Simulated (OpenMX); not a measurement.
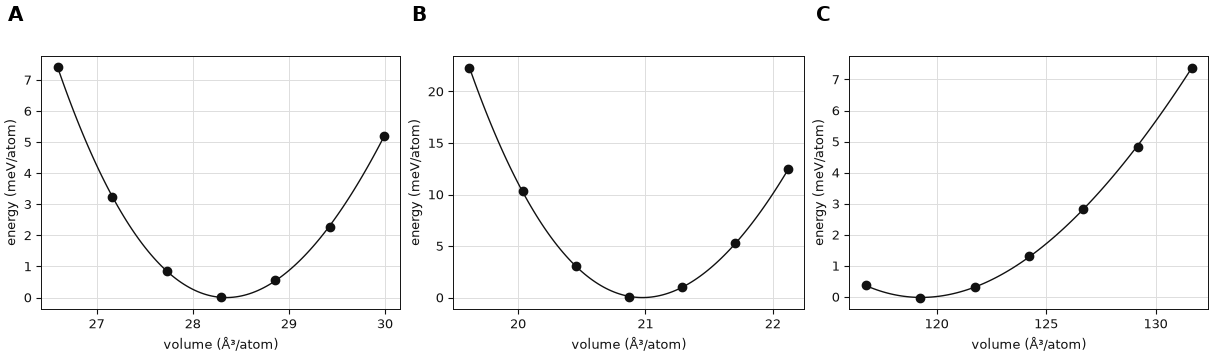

Each panel shows the energy against volume for one of these solids: CdS, Fm-3m (No. 225); Cs, P6_3/mmc (No. 194); KCl, Pm-3m (No. 221).

Method: DFT in numerical atomic orbitals with pseudopotentials, no spin polarisation; energies at scaled volumes of the given cell, shape and fractions fixed, counted from the fit's minimum, third-order Birch-Murnaghan fit (OpenMX 3.8.5). Level: PBE.

Q: Which panel belongs to which solid?

A: A is KCl (energy from 0.03 meV/atom to 7.40 meV/atom, V0 28.35 Å³/atom, B0 19.4 GPa); B is CdS (energy from 0.07 meV/atom to 22.30 meV/atom, V0 20.98 Å³/atom, B0 71.1 GPa); C is Cs (energy from −0.02 meV/atom to 7.37 meV/atom, V0 119.3 Å³/atom, B0 2.2 GPa).

For Cs, limits of the calculation: the atomic fractions, and in a volume scan the shape, are frozen while scaling, which makes layered, chain and framework solids too stiff.

Run times: 21 of the runs behind this (PBE single point; inputs of 2 atoms) took 2.3 to 3.8 min of wall time each (median 2.7 min), on one thread of Arm Neoverse N1 or Intel Xeon Platinum 8375C (Ice Lake). Launch command of the longest: `openmx CdS.dat -nt 1 > CdS.std`. The hosts were shared with other jobs.
